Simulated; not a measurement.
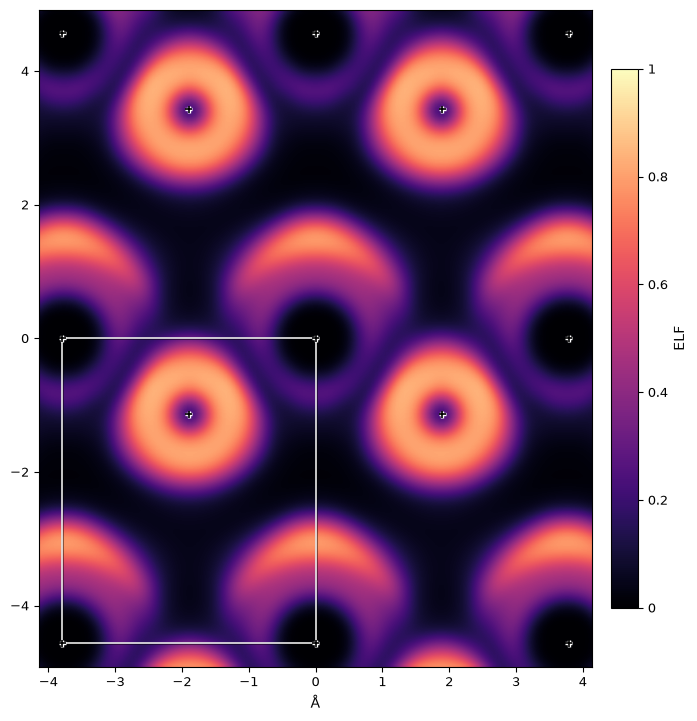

The electron localisation function on a plane through atoms (crosses mark nuclei in the plane).

These are results of DFT, HSE06, plane waves, PAW, not measurements.

Candidates:
A. SnO, a = 3.79 Å, b = 3.79 Å, c = 4.57 Å, α = 90.00°, β = 90.00°, γ = 90.00°. Space group P4/nmm; a cell that goes back to a database of computed crystals (as listed there, or changed since), not necessarily the ambient phase; started from the database structure prototype, which need not be the ambient phase; changed on purpose from its base cell (uniaxial z strain -4.0%).
B. AlN, a = 3.11 Å, b = 3.11 Å, c = 5.08 Å, α = 90.00°, β = 90.00°, γ = 120.00°. Space group P6₃mc; started from the wurtzite prototype, which need not be the ambient phase; changed on purpose from its base cell (uniaxial z strain +2.0%); computed pressure about −4 GPa in this cell.

Q: Which candidate gave the map?

A: Candidate A: SnO on the (100) plane of the conventional cell, which holds Sn and O. Sn–O (2.21 Å): the ELF peaks at about 0.85 in the valence shell of O, 0.6 Å from its nucleus, and is about 0.20 at the midpoint; no localised pair shows between them.

Timing: of two timed runs behind this (HSE06 single point; inputs of 4 atoms), the shorter needed 23 s of wall time and the longer 31 s, on one NVIDIA H100 GPU, with 2 threads of AMD EPYC 7R13 (Zen 3). The hosts were shared, so the times are rough. The program was a development build.
